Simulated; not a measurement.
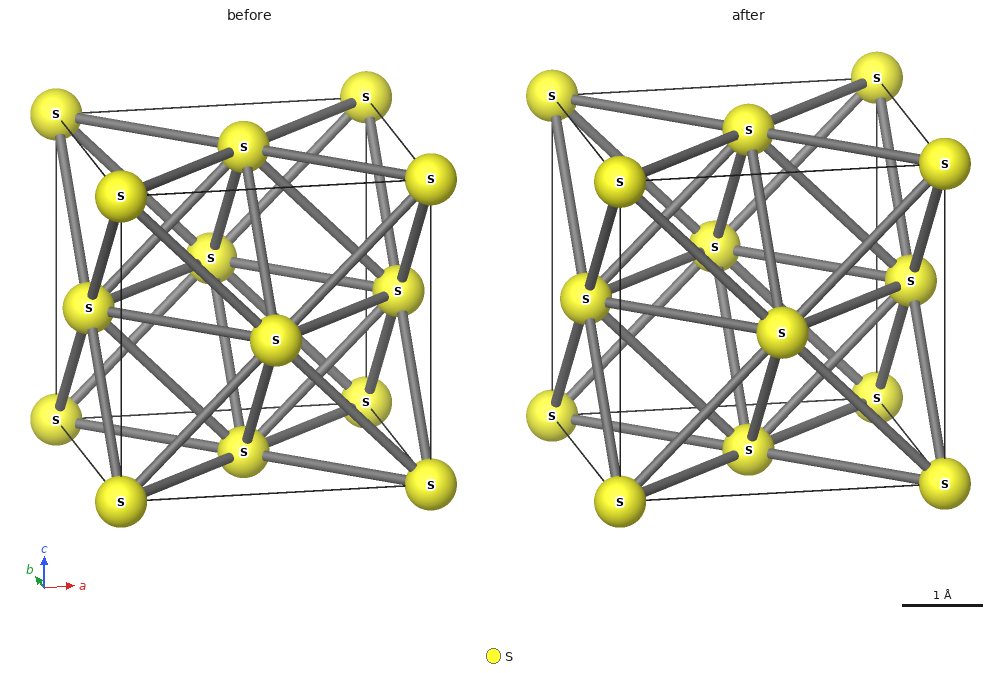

Left: a symmetric starting cell of S. Right: the same structure after one change, at the same scale. The picture is a ball-and-stick view of the conventional cell (4 times the calculation's cell), seen slightly off an axis. Lengths and directions refer to the drawn axes.

These are results of DFT PBE, scalar-relativistic, plane waves, PAW, not measurements. Set-up: plane-wave cutoff 420 eV; k-point mesh 18 × 18 × 18; occupations gaussian; smearing width 0.1 eV; no spin polarisation.

What distinguishes the right structure from the left one?

Answer. All lengths are scaled by +4.8 % (volume +15.2 %), the atoms keeping their fractional coordinates. No relaxation follows. The starting cell wasn't computed here and needn't be at equilibrium, so the pressure needn't be due to the change alone.

How do the computed properties respond?

Answer. The pressure is −8.1 GPa (not all of it need come from the change, since the unchanged cell can be under pressure at this level too). All forces vanish by symmetry. Some distances before and after: S–S 2.820 → 2.956 Å. The space group stays Fm-3m (No. 225).

The PBE single point behind this took 1.4 s of wall time on one thread (processor not recorded). The program was a development build.
